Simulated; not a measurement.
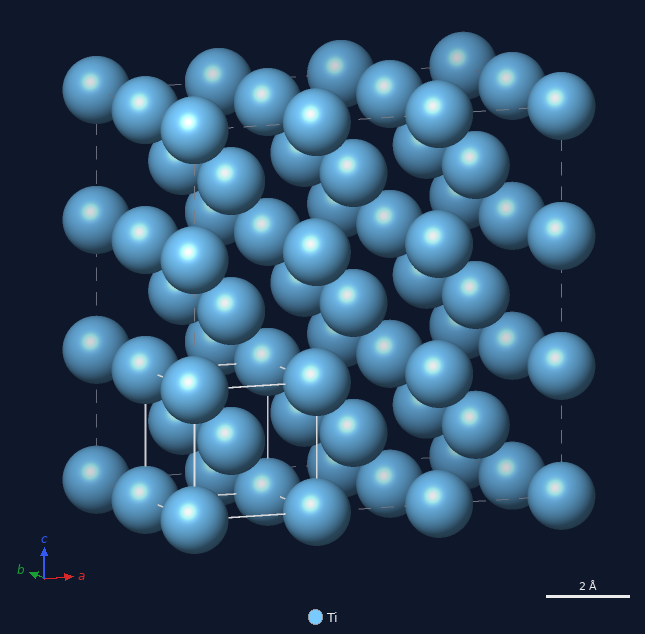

Structure drawing (spheres-only), viewed slightly off an axis. A block of 3×2×3 cells is shown, with one conventional unit cell in solid outline. Cell: a = 3.210 Å, b = 3.210 Å, c = 3.210 Å, α = 90.00°, β = 90.00°, γ = 90.00°.

- The element is titanium.
- It is body-centred cubic, space group Im-3m (No. 229).
- Prototype: body-centred cubic (W type).
- The cell holds two atoms.
- The coordination shell of Ti holds eight Ti in a cubic arrangement at about 2.8 Å. Some metal-metal contacts may not be counted.

Provenance: a structure based on an entry of the Crystallography Open Database. Earlier steps of the study may have refined or changed the cell and positions. A calculation with the program used it as input.

Cost: a run of the PBEsol single point behind this took 2.1 s (wall time) on 4 threads of Intel Xeon Platinum 8259CL (Skylake/Cascade Lake). Shared host; development build.
